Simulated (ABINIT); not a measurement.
One cell, run at 4 values of the k-point mesh.
System: MnSe (Fm-3m, 2 atoms in the cell).
Method: Kohn-Sham DFT of a periodic cell, PBEsol, JTH PAW PBE v2.0 in ABINIT; cutoff 707.5 eV, Fermi–Dirac smearing of 0.05 eV, collinear spins.
ΔE is the free energy less its value at the densest setting, 10×10×10.
Dashed lines or grey bands mark the tolerance: 1 meV/atom and 0.1 GPa.
On logarithmic panels, open markers lie below the reference value and filled ones above.
Values: 3×3×3, 5×5×5, 6×6×6 and 10×10×10.

**How do the results converge (to 1 meV/atom and 0.1 GPa)?**

The free energy at the last setting but one, 6×6×6, is still more than 1 meV/atom from the densest setting's value, so the scan doesn't show it converged. The closer agreement at 5×5×5 is by chance. It is off by 110 meV/atom at 3×3×3, 0.038 meV/atom at 5×5×5 and 3.5 meV/atom at 6×6×6. The pressure at the last setting but one, 6×6×6, is still more than 0.1 GPa from the densest setting's value, so the scan doesn't show it converged. It is −6.07 GPa at 3×3×3, −7.00 GPa at 5×5×5, −6.55 GPa at 6×6×6 and −5.56 GPa at 10×10×10. The system is metallic at this level, and the Fermi surface makes the k-point sum converge slowly and unevenly.

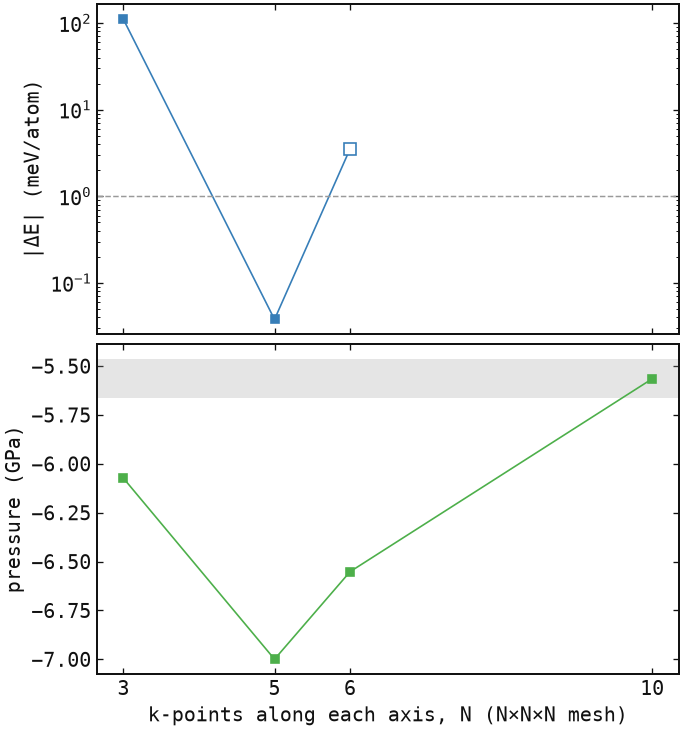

Cost: 4 timed runs behind this (PBEsol single point; inputs of 2 atoms) took 41 s to 2.8 min of wall time each, on one thread of Arm Neoverse V1. Launch command: `abinit run.abi > log 2>&1`. The hosts were shared with other jobs.
